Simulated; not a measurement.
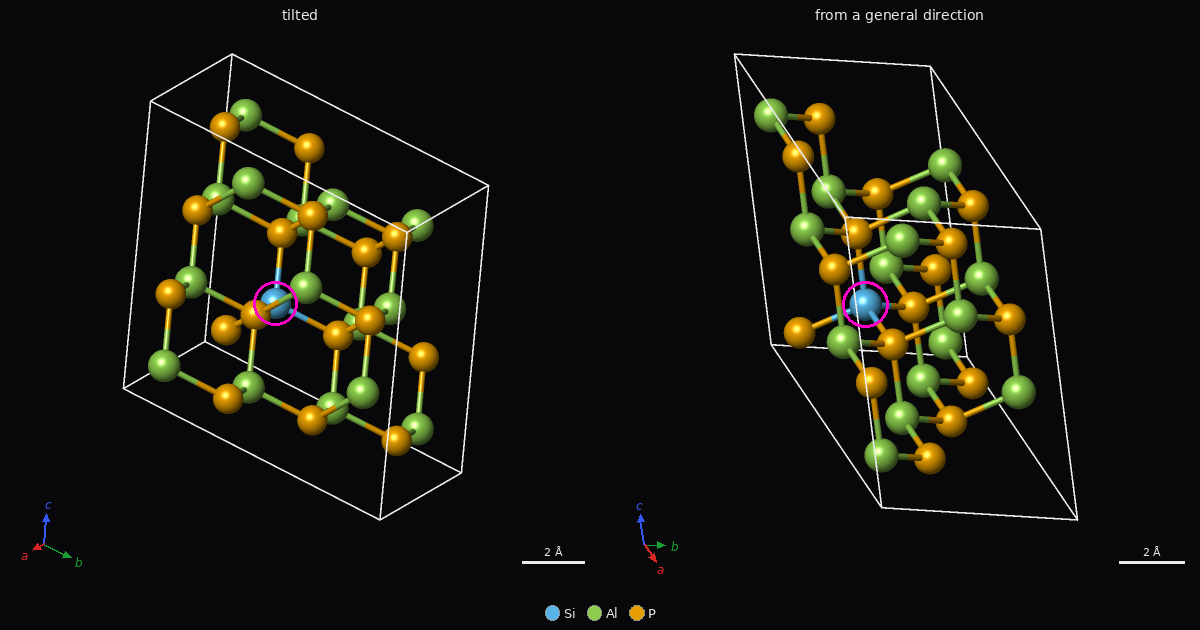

Drawn in the ball-and-stick manner and seen slightly off an axis and from a general direction. The edges of the supercell are marked. The host is AlP, in a cell of 32 sites, and the cell carries a charge of -1. A ring marks the defect's site.

Question: What defect is present?

Answer: Silicon on an aluminium site (a substitutional impurity). It is bonded to four P in a tetrahedral arrangement at about 2.3 Å.

The atoms were relaxed in the host's cell with DFT PBE, scalar-relativistic, plane waves, PAW.

The PBE relaxation behind this (32 atoms in its input) needed 16 s on 4 threads of AMD EPYC 9R45 (Zen 5), with a peak memory of 1.5 GiB. The machine was shared, so the time is rough. The program was a development build.
